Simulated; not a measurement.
A structure file:

```yaml
crystal:
  lattice:
    - [1.38265, -1.51311, -1.92632]
    - [-4.53137, -1.51306, -1.97944]
    - [0.28021, 6.02971, -3.85706]
  atoms:
    - { symbol: Al, position: [0.00000, 0.00000, 0.00000] }
    - { symbol: Al, position: [0.50000, 0.50000, 0.00000] }
    - { symbol: Al, position: [0.50000, 0.16667, 0.66667] }
    - { symbol: Al, position: [0.00000, 0.66667, 0.66667] }
    - { symbol: Al, position: [0.00000, 0.33333, 0.33333] }
    - { symbol: Al, position: [0.50000, 0.83333, 0.33333] }
```

Question: Say what kind of structure these coordinates give.

Answer: The element is aluminium. Strictly the space group is P-1 (No. 2, within 0.01 Å). It is a distorted form of a face-centred cubic structure, space group Fm-3m (No. 225) within 0.60 Å: face-centred cubic (Cu type). The cell holds six atoms.

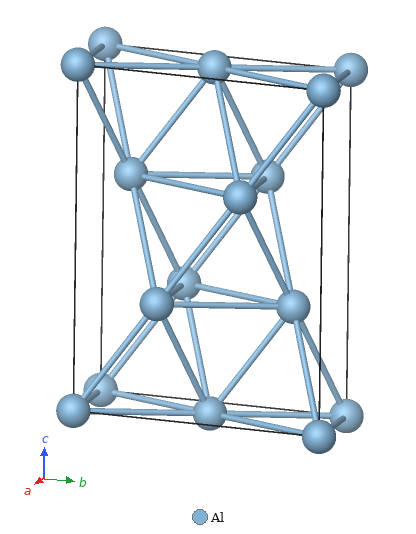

We look at a ball-and-stick model of the crystal slightly off an axis. The edges of the unit cell are marked. Colours: aluminium light blue.

It goes back to a structure as deposited in the Crystallography Open Database. The cell was then strained or its atoms displaced on purpose. It was the input of a calculation with the program.

Timing: the PBE single point behind this (6 atoms in its input) took 27 s of wall time on 4 threads of Intel Xeon at 2.5 GHz (Skylake/Cascade Lake), with a peak memory of 0.61 GiB. Launch command: `dft run input.yaml --threads 4 --pin off --max-ram 10240MiB --backend cpu --events-out ev --progress --plain --runs-dir out`. The host was shared with other jobs. The program was a development build.
